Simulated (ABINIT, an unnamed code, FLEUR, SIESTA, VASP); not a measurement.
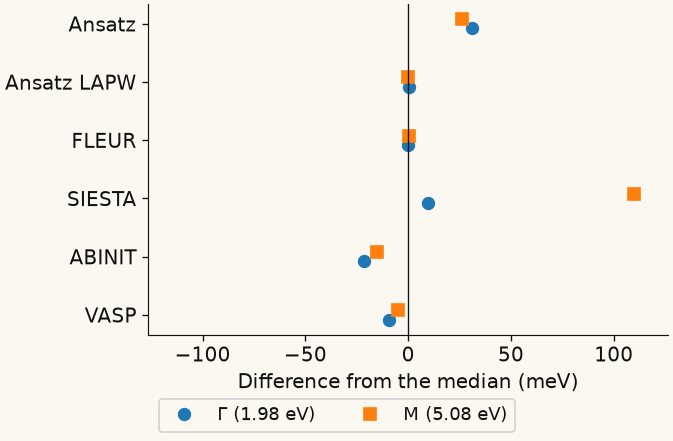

Lowest conduction level at each named k point, counted from the valence-band top at Γ, for wurtzite GaN, space group P6_3mc, 4 atoms in the cell; a = 3.180 Å, c = 5.166 Å (hexagonal axes). Six runs by five programs used PBE (no spin polarisation, no spin-orbit coupling) on the same cell and 10×10×5 k mesh. The plot shows each result less the median of the plane-wave and all-electron runs, which the legend gives. The cell is at 8 GPa in ABINIT.

Q: How well do the programs agree?

A: The plane-wave and all-electron programs (ABINIT, unnamed-code LAPW, FLEUR, VASP and the unnamed code) agree within 53 meV at these points. SIESTA departs by up to +110 meV (at M).

```csv
program,kind,valence electrons,Γ (eV),M (eV)
VASP,plane waves,36,1.973,5.077
ABINIT,plane waves,36,1.960,5.066
SIESTA,local basis,36,1.991,5.191
FLEUR,all-electron,–,1.982,5.082
unnamed-code LAPW,all-electron,–,1.982,5.081
unnamed code,plane waves,36,2.013,5.108
```

Settings. VASP PAW PBE potentials, release 64 (Ga_d, N), 520 eV cutoff, Fermi-Dirac smearing of 0.05 eV (VASP 6.6.1). JTH PAW PBE v2.0, 707 eV cutoff, Fermi-Dirac smearing of 0.05 eV (ABINIT 10.8.3 (patched build)). PseudoDojo 0.4 standard (PBE files), Fermi-Dirac smearing of 0.05 eV (SIESTA). all-electron, Fermi-Dirac smearing of 0.05 eV (FLEUR MaX-R8.1 (later development tree)). all-electron LAPW, Fermi-Dirac smearing of 0.05 eV (unnamed code). SPMS NC, 1034 eV cutoff, Fermi-Dirac smearing of 0.05 eV (unnamed code).

LDA, GGA and most meta-GGA functionals understate gaps. SIESTA: the basis of atomic orbitals isn't converged, which shifts gaps and empty levels.

Wall-clock times with 4 atoms in the input: PBE band structure in the unnamed code, 29 s on 2 threads; PBE single point in the unnamed code, 50 s on 2 threads. The hosts were shared, so the times are rough. The unnamed code was a development build.
